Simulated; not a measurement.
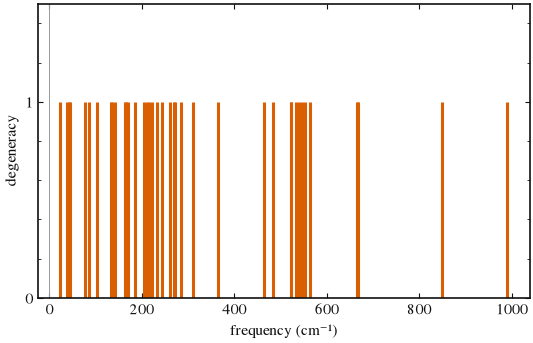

The figure shows the zone-centre optical phonon frequencies (the three acoustic modes are left out).

How it was computed, with an electronic-structure code: harmonic phonon frequencies at the zone centre with atoms at rest in the given cell, without the long-range term of polar modes, the three translations left out, imaginary frequencies are negative; plane waves with PAW datasets, Γ-centred k mesh. Level: PBEsol, no spin polarisation.

### For which of these solids was it computed?
A. Hf₂S, P6_3/mmc (No. 194), 18.5 Å³/atom
B. Ta₂O₅, Pmmn (No. 59), 13.8 Å³/atom
C. Au, P6_3/mmc (No. 194), 17.0 Å³/atom

B, Ta₂O₅: modes from 23.6 to 990.7 cm⁻¹. The others give: Hf₂S, modes from 74.2 to 334.0 cm⁻¹; Au, modes from 39.6 to 146.0 cm⁻¹.

For Au, limits of the calculation: metal sensitive to the k mesh.

For Hf₂S, limits of the calculation: metal sensitive to the k mesh.

Cost: 3 timed runs behind this (PBEsol phonon) took 73 s to 19 min of wall time each, on 1 to 4 threads of various Arm Neoverse and Intel Xeon processors. The hosts were shared with other jobs. The program was a development build.
